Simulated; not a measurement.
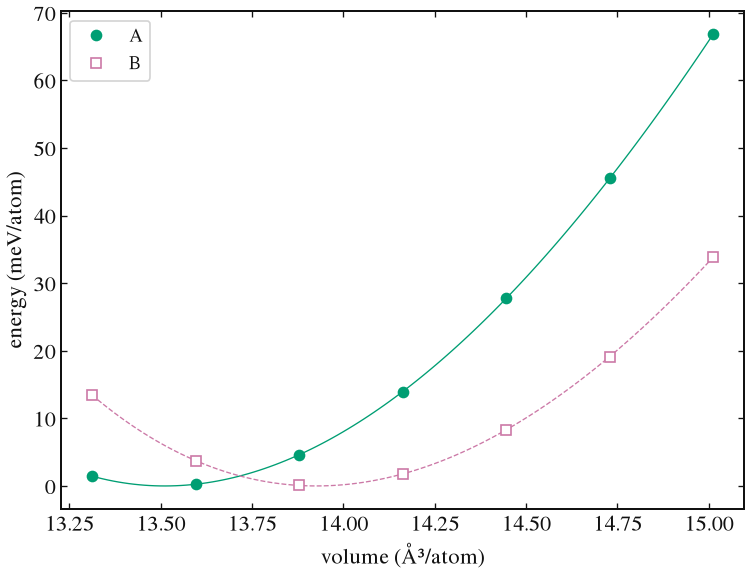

The figure compares two calculations of the energy against volume, each curve from its own zero. The first is for TiSi₂, space group Immm (No. 71).

The cell holds 3 atoms.

Calculation: plane-wave DFT, no spin polarisation; energies at scaled volumes of the given cell, shape and fractions fixed, counted from the fit's minimum, third-order Birch-Murnaghan fit. Level: LDA.

- k mesh: 12×12×12
- occupations: Fermi–Dirac
- smearing width: 0.05 eV
- potentials: built-in PAW
- wave cutoff: 420 eV
- density cutoff: 1680 eV

In the second, the level changes from LDA to r2SCAN. The second calculation uses wave cutoff 500.0 eV.

Which of A and B is the second calculation, and what did the change do?

Answer. B. The equilibrium volume rises from 13.51 to 13.93 Å³/atom (+3.1 %) and the bulk modulus falls from 155 to 147 GPa (−5.2 %).

For both, limits of the calculation: the atomic fractions, and in a volume scan the shape, are frozen while scaling, which makes layered, chain and framework solids too stiff.

V0 and the bulk modulus come from third-order Birch–Murnaghan fits.

Wall times with 3 atoms in the input: LDA single point (7 runs), 7.3 to 11 s each; r2SCAN single point (7 runs), 15 to 24 s each; LDA equation of state, 62 s; r2SCAN equation of state, 2.1 min. They ran on one thread of Intel Xeon at 2.3 GHz. The times give a sense of scale, and aren't a controlled comparison. The hosts were shared with other jobs. The program was a development build.
